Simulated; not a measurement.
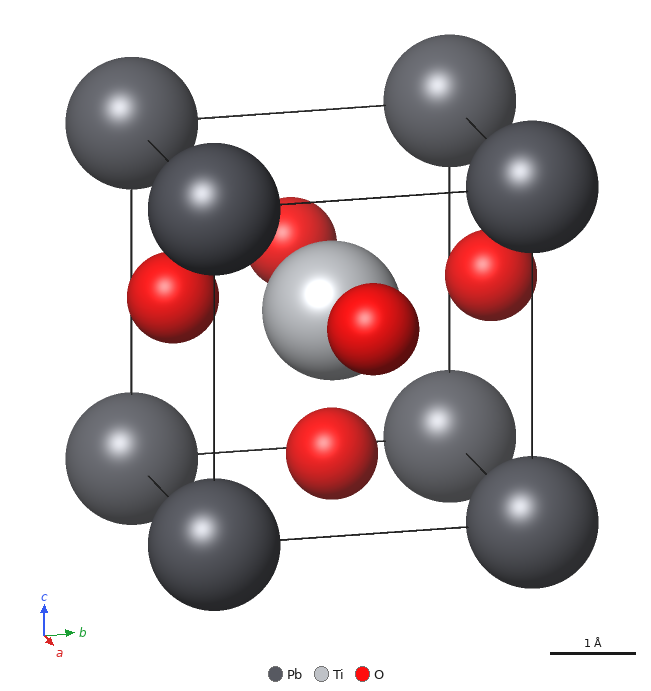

Crystal structure, spheres-only style, seen slightly off an axis. The outline marks the simulation cell.

```xyz
5
Lattice="3.9040 0.0000 0.0000 0.0000 3.9040 0.0000 0.0000 0.0000 4.1404" Properties=species:S:1:pos:R:3 pbc="T T T"
Pb    0.0000    0.0000    0.0000
Ti    1.9520    1.9520    2.2226
O     1.9520    1.9520    0.4554
O     1.9520    0.0000    2.5215
O     0.0000    1.9520    2.5215
```

Run with an electronic-structure code, DFT, PAW plane waves, PBEsol and these settings: a kinetic-energy cutoff of 420 eV, a 7×7×6 sampling of the Brillouin zone, Fermi-Dirac smearing of 0.1 eV, no spin polarisation.

Q: What are the atomic charges by Bader's partition?

A: Ti +2.20 e; Pb +1.37 e; O -1.21 to -1.15 e.

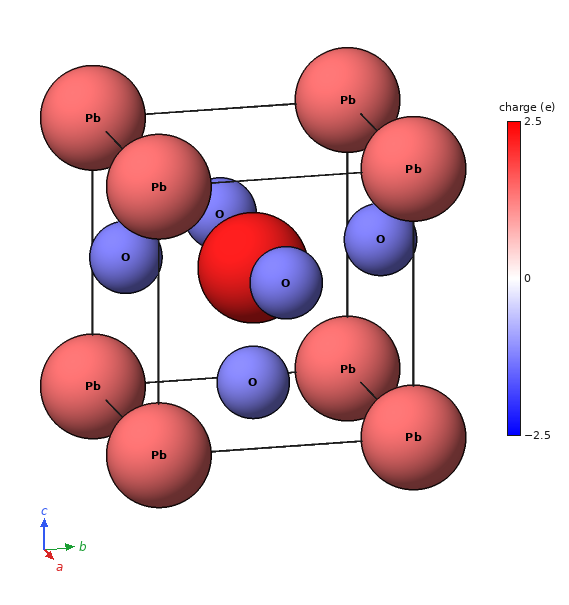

The atoms coloured by those charges.

Note that this is a measured structure from the Crystallography Open Database, and that it hasn't been relaxed. It went into a calculation with the program.

Run time: the run behind this (5 atoms in its input) took 37 s of wall time on one thread (processor not recorded). The program was a development build.
